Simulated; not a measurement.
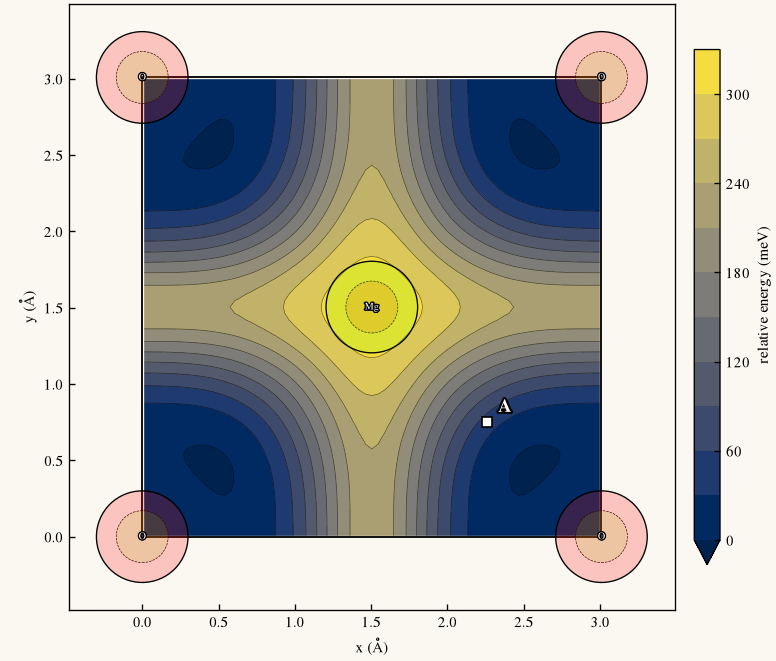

Cl on a MgO(100) slab cut from the Fm-3m phase, its upper half relaxed before the scan (24 atoms of substrate and one adsorbate in a 2 × 2 cell). Cl is moved over the surface cell; relaxed at each place: the height of the adsorbate's atoms; substrate rigid; the origin of the map has the adsorbate above O21. Places are given modulo a cell vector. The map is drawn in real space over the plane of the surface. Grid: 8 × 8 points; 15 points were computed and 49 follow by symmetry. Places are given in fractions of the 1 × 1 surface cell. Energies: meV, counted from the lowest grid point. Method: DFT PBE, scalar-relativistic, plane waves, PAW. Settings: cutoff 420 eV, k-mesh 5×5×1, gaussian smearing 0.05 eV, spin-polarised.

In the figure: filled contours, labelled circles for the atoms of the top layer and small ones for the second layer, the outline of one cell of the plane, the point A. Between grid points the surface is interpolated.

> Which way does the force act at A, and how strong is it?

A, at (6/8, 2/8) of the cell vectors, is not a stationary point. The computed force is 0.28 eV/Å in the plane, pointing down and right in the picture (components 0.20 and −0.20 eV/Å).

PAW datasets: the set soft_1.

The run behind this (25 atoms in its input) took 73 min on 8 threads of Arm Neoverse N1. Launch command: `dft run input.yaml --threads 8 --pin off --max-ram 22528MiB --backend cpu --events-out ev --progress --plain --runs-dir out`. The host was shared with other jobs. The program was a development build.
